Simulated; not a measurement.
System: KCo₂S₂, space group I4/mmm (No. 139).

The given structure:
```yaml
crystal:
  lattice:
    - [-1.83670, 1.83670, 6.82770]
    - [1.83670, -1.83670, 6.82770]
    - [1.83670, 1.83670, -6.82770]
  atoms:
    - { symbol: K, position: [0.00000, 0.00000, 0.00000] }
    - { symbol: Co, position: [0.25000, 0.75000, 0.50000] }
    - { symbol: Co, position: [0.75000, 0.25000, 0.50000] }
    - { symbol: S, position: [0.64527, 0.64527, 0.00000] }
    - { symbol: S, position: [0.35473, 0.35473, 0.00000] }
```

Input of one of the runs behind the figure:
```
crystal:
  lattice:
    - [-1.8366993033, 1.8366993033, 6.8277006945]
    - [1.8366993033, -1.8366993033, 6.8277006945]
    - [1.8366993033, 1.8366993033, -6.8277006945]
  atoms:
    - { symbol: K, position: [0.0, 0.0, 0.0] }
    - { symbol: Co, position: [0.25, 0.75, 0.5], spin: 4.5 }
    - { symbol: Co, position: [0.75, 0.25, 0.5], spin: 4.5 }
    - { symbol: S, position: [0.64527043, 0.64527043, 0.0] }
    - { symbol: S, position: [0.35472957, 0.35472957, 0.0] }
basis:
  ecutwfc: 420
kpoints:
  mp_grid: { grid: [14, 14, 14] }
hamiltonian:
  xc: pbe
scf:
  occupations: { method: gaussian, width: 0.1 }
  lower_state_search: "off"
output:
  forces: true
  stress: true
  eigenvalues: true
  populations: true
magnetization:
  spin_polarized: true
```

Launched with:
```bash
dft run input.yaml --threads 1 --pin off --max-ram 2560MiB --backend cpu --events-out ev --progress --plain --runs-dir out
```

Calculation: several magnetic starts of one crystal ranked at fixed atoms, signs over the magnetic atoms (u up, d down); plane-wave DFT of a periodic cell. Level: PBE.

```csv
setting,value
cell charge,0 e
exact exchange fraction,0
potentials,PAW default
wave cutoff,420 eV
k mesh,14x14x14
occupation rule,Gaussian
occupation width,0.1 eV
```

Key: 1 = non-magnetic; 2 = ferromagnetic; 3 = parallel large; 4 = antiferromagnetic (signs ud); 5 = parallel small.

What does the calculation give for the energy above the lowest of each magnetic start?

Among these starts the lowest are no. 2, no. 3 and no. 5, which are equal within what the calculation resolves; the next, no. 4, is 39.8 meV/atom higher. In rising order: no. 2 (0.0), no. 3 (0.0), no. 5 (0.0), no. 4 (39.8), no. 1 (41.8), in meV/atom. The largest site moment, in μB, is 0.000 for no. 1, 1.869 for no. 2, 1.869 for no. 3, 0.677 for no. 4 and 1.869 for no. 5. The final order is non-magnetic for no. 1, ferromagnetic for no. 2, ferromagnetic for no. 3, antiferromagnetic for no. 4 and ferromagnetic for no. 5.

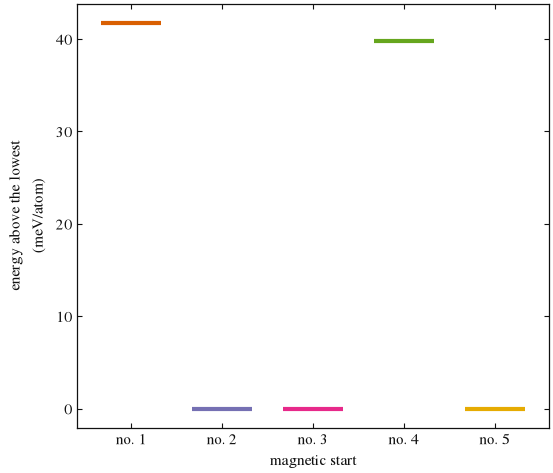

Time and hardware: 5 timed runs behind this (PBE single point; inputs of 5 atoms) took 30 s to 4.3 min of wall time each (median 2.3 min), on one thread of Intel Xeon at 2.6 GHz (Ice Lake). The hosts were shared, so the times are rough. The program was a development build.
